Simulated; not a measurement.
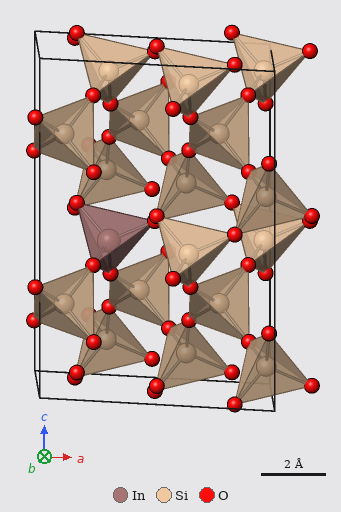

A defect cell of composition InSi$_{17}$O$_{36}$ (cell charge −1), before the relaxation. A polyhedral model of the cell of the calculation (origin shifted), seen from a free direction.

Computed with DFT, PBE, plane-wave PAW, default files, scalar-relativistic.

(plane-wave cutoff 420 eV; k-point mesh 3 × 3 × 2; occupations fermi dirac; smearing width 0.01 eV; no spin polarisation; atoms relaxed in a fixed cell; force threshold 0.03 eV/Å; at most 40 steps)

```
In Si O
1.0
     7.37370    4.25721    0.00000
    -7.37370    4.25721    0.00000
     0.00000    0.00000   10.81820
In Si O
1 17 36
Direct
  0.17677 0.82323 0.16667
  0.17677 0.82323 0.66667
  0.51010 0.48990 0.16667
  0.51010 0.48990 0.66667
  0.84343 0.15657 0.16667
  0.84343 0.15657 0.66667
  0.17677 0.35353 0.33333
  0.17677 0.35353 0.83333
  0.51010 0.02020 0.33333
  0.51010 0.02020 0.83333
  0.84343 0.68687 0.33333
  0.84343 0.68687 0.83333
  0.31313 0.15657 0.00000
  0.31313 0.15657 0.50000
  0.64647 0.82323 0.00000
  0.64647 0.82323 0.50000
  0.97980 0.48990 0.00000
  0.97980 0.48990 0.50000
  0.18680 0.22740 0.44050
  0.18680 0.22740 0.94050
  0.52013 0.89407 0.44050
  0.52013 0.89407 0.94050
  0.85347 0.56073 0.44050
  0.85347 0.56073 0.94050
  0.43927 0.29273 0.10717
  0.43927 0.29273 0.60717
  0.77260 0.95940 0.10717
  0.77260 0.95940 0.60717
  0.10593 0.62607 0.10717
  0.10593 0.62607 0.60717
  0.37393 0.47987 0.27383
  0.37393 0.47987 0.77383
  0.70727 0.14653 0.27383
  0.70727 0.14653 0.77383
  0.04060 0.81320 0.27383
  0.04060 0.81320 0.77383
  0.18680 0.95940 0.05950
  0.18680 0.95940 0.55950
  0.52013 0.62607 0.05950
  0.52013 0.62607 0.55950
  0.85347 0.29273 0.05950
  0.85347 0.29273 0.55950
  0.43927 0.14653 0.39283
  0.43927 0.14653 0.89283
  0.77260 0.81320 0.39283
  0.77260 0.81320 0.89283
  0.10593 0.47987 0.39283
  0.10593 0.47987 0.89283
  0.37393 0.89407 0.22617
  0.37393 0.89407 0.72617
  0.70727 0.56073 0.22617
  0.70727 0.56073 0.72617
  0.04060 0.22740 0.22617
  0.04060 0.22740 0.72617
```

> Predict the outcome.

Over 6 geometry steps the energy falls by 13.563 eV per cell of the calculation. The largest force component goes from 17 to 0.013 eV/Å. The largest moves, 0.51 Å, are those of O29 and O49. O49 goes roughly along +a. By element the largest moves are O 0.51 Å, Si 0.20 Å, In 0.14 Å. The lattice vectors keep their values. Among the contacts that change: In1–O35 1.611 → 2.005 Å, In1–O29 1.607 → 1.994 Å, Si11–O23 1.611 → 1.652 Å, Si11–O51 1.611 → 1.644 Å. Among the angles between lasting bonds that change: In1–O37–Si13 143.8° → 126.3°, Si5–O41–Si17 143.8° → 129.2°, Si10–O44–Si13 143.8° → 134.3°. Cost: 15 min on 1 thread of Arm Neoverse V2 (shared host), peak memory 1.8 GiB.

Step by step:

| step | E − E(0), meV/atom | largest force component, eV/Å |
| --- | --- | --- |
| 0 | 0.00 | 16.8166 |
| 1 | -187.14 | 4.6091 |
| 2 | -228.68 | 2.8981 |
| 3 | -248.65 | 0.7912 |
| 4 | -250.88 | 0.3606 |
| 5 | -251.16 | 0.0549 |
| 6 | -251.17 | 0.0131 |

After the run, drawn alike:

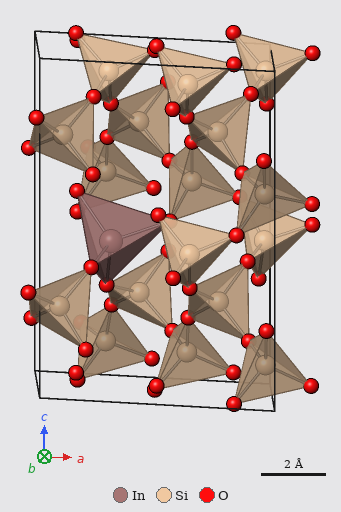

Limits of the set-up: the cell is charged, on a uniform background, and energies carry no finite-size correction.
